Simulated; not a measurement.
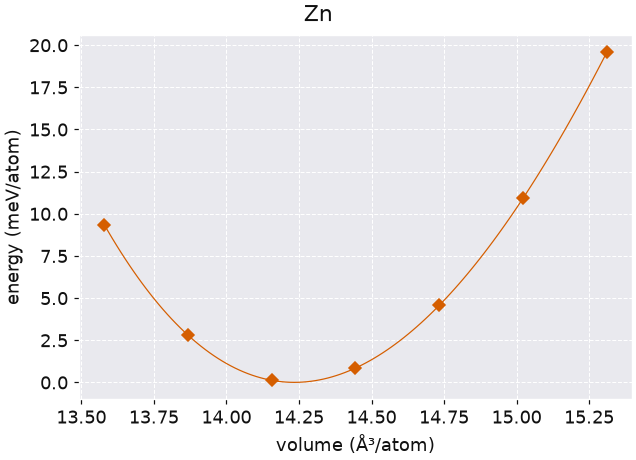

The picture above shows the energy against volume for Zn, space group C2/m (No. 12).

Structure:
```
Zn
1.0
     2.26817   -1.30849    0.00000
     2.26817    1.30849    0.00000
    -1.59172    0.00000    7.30041
Zn
3
Direct
  0.77802 0.77802 0.33450
  0.22198 0.22198 0.66550
  0.00000 0.00000 0.00000
```

How it was computed, with an electronic-structure code: plane-wave DFT, no spin polarisation; energies at scaled volumes of the given cell, shape and fractions fixed, counted from the fit's minimum, third-order Birch-Murnaghan fit. Level: PBEsol.

k mesh 12×12×4; occupations Fermi–Dirac; smearing width 0.05 eV; potentials built-in PAW; wave cutoff 420 eV; density cutoff 1680 eV.

From this curve and the settings, what does the calculation give for the pressure at the same points?

The pressure falls from 4.81 GPa at volume 13.58 Å³/atom to −5.39 GPa at 15.31 Å³/atom, and changes sign near 14.24 Å³/atom.

| volume (Å³/atom) | pressure (GPa) |
| --- | --- |
| 13.58 | 4.81 |
| 13.87 | 2.52 |
| 14.16 | 0.50 |
| 14.44 | −1.27 |
| 14.73 | −2.83 |
| 15.02 | −4.19 |
| 15.31 | −5.39 |

Note: the atomic fractions, and in a volume scan the shape, are frozen while scaling, which makes layered, chain and framework solids too stiff.

Run time: a run of the PBEsol equation of state behind this (3 atoms in its input) took 43 s on one thread of Intel Xeon at 2.3 GHz. The host was shared with other jobs. The program was a development build.
